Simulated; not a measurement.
# EuAgBi: what the fields show

Input

```
crystal:
  lattice:
    - [0.0, 0.0, 7.831125183]
    - [7.289369463, -4.2085194217, 0.0]
    - [0.0, 8.4170388433, 0.0]
  atoms:
    - { symbol: Eu, position: [0.0, 0.3333333333, 0.6666666667], spin: 7.53 }
    - { symbol: Eu, position: [0.0, 0.0, 0.0], spin: 7.53 }
    - { symbol: Eu, position: [0.0, 0.6666666667, 0.3333333333], spin: 7.53 }
    - { symbol: Eu, position: [0.5, 0.3333333333, 0.6666666667], spin: 7.53 }
    - { symbol: Eu, position: [0.5, 0.0, 0.0], spin: 7.53 }
    - { symbol: Eu, position: [0.5, 0.6666666667, 0.3333333333], spin: 7.53 }
    - { symbol: Ag, position: [0.75, 0.0, 0.3333333333] }
    - { symbol: Ag, position: [0.75, 0.6666666667, 0.6666666667] }
    - { symbol: Ag, position: [0.75, 0.3333333333, 0.0] }
    - { symbol: Ag, position: [0.25, 0.3333333333, 0.3333333333] }
    - { symbol: Ag, position: [0.25, 0.0, 0.6666666667] }
    - { symbol: Ag, position: [0.25, 0.6666666667, 1.0] }
    - { symbol: Bi, position: [0.25, 0.0, 0.3333333333] }
    - { symbol: Bi, position: [0.25, 0.6666666667, 0.6666666667] }
    - { symbol: Bi, position: [0.25, 0.3333333333, 0.0] }
    - { symbol: Bi, position: [0.75, 0.3333333333, 0.3333333333] }
    - { symbol: Bi, position: [0.75, 0.0, 0.6666666667] }
    - { symbol: Bi, position: [0.75, 0.6666666667, 1.0] }
basis:
  ecutwfc: 420
  xc_grid: 2
kpoints:
  mp_grid: { grid: [3, 3, 3], shift: [0.0, 0.0, 0.0] }
hamiltonian:
  xc: pbesol
scf:
  occupations: { method: gaussian, width: 0.05 }
  lower_state_search: "off"
output:
  forces: true
  stress: true
  eigenvalues: true
  populations: true
  write_density: true
  write_potential: true
  elf: true
  volumetric_format: npy
magnetization:
  spin_polarized: true
```

Command:

```sh
dft run input.yaml --threads 8 --pin off --max-ram 14336MiB --backend cpu --events-out ev --progress --plain --runs-dir out
```

Space group P6₃/mmc; no Hubbard U on the f states and no spin–orbit coupling; spin-polarised.

All numbers below come from DFT PBEsol, scalar-relativistic, plane waves, PAW.

Core electrons are frozen (PAW), and the valence fields are smoothed inside the atomic spheres.

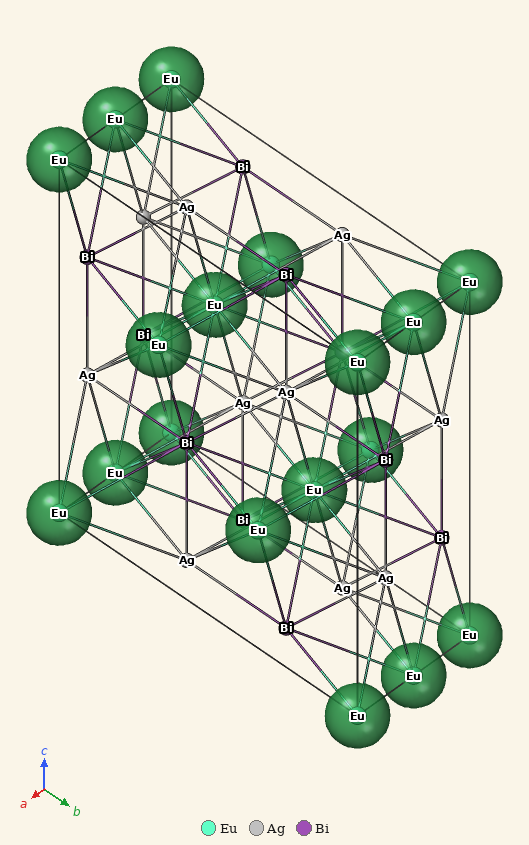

Figure 1. Isosurface of the spin density (up minus down) at +0.6 e/Å³ (green), seen slightly off an axis. Sticks mark near contacts.

Q: Which atoms carry the moments, and with what signs?

A: The spin density sits on Eu: +6.9 μB (×6) in one cell of 18 atoms: parallel moments (a ferromagnetic arrangement) in this solution. The cell of the calculation (18 atoms) carries 42.0 μB of net spin moment.

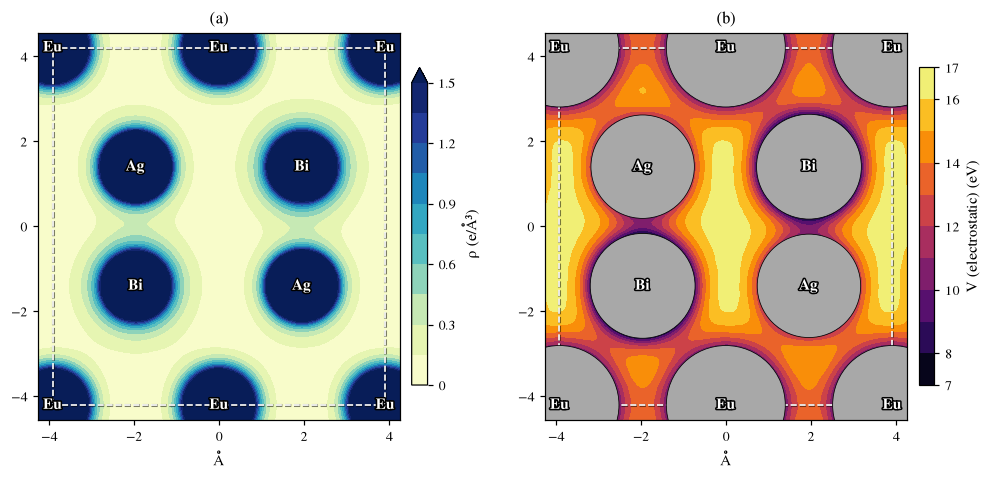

Figure 2. (a) valence charge density (pseudo); (b) electrostatic potential (local pseudopotential plus Hartree) felt by an electron on the (010) plane of the calculation cell. Grey discs cover the atomic cores in the potential map.

Q: Interpret the plot.

A:
- The section cuts through Eu, Ag and Bi sites.
- Ag–Bi (2.81 Å): ρ at the midpoint is about 0.32 e/Å³.
- Eu–Ag (3.42 Å): ρ is about 0.1 e/Å³ halfway.
- Eu–Bi (3.42 Å): the density is about 0.13 e/Å³ at the midpoint.
- Between the atoms the lowest density in this plane is 0.05 e/Å³.
- Outside the cores the potential energy rises away from the atoms and is highest about 1.9 Å from the nearest atoms; its zero is arbitrary.

Q: Does the calculation make it a metal, or give it a gap?

A: It has no gap at the Fermi level at this level of theory.

Time and hardware: the PBEsol single point behind this (18 atoms in its input) took 33 s (wall time) on 8 threads of Arm Neoverse V1, with a peak memory of 3.5 GiB. The host was shared with other jobs. The program was a development build.
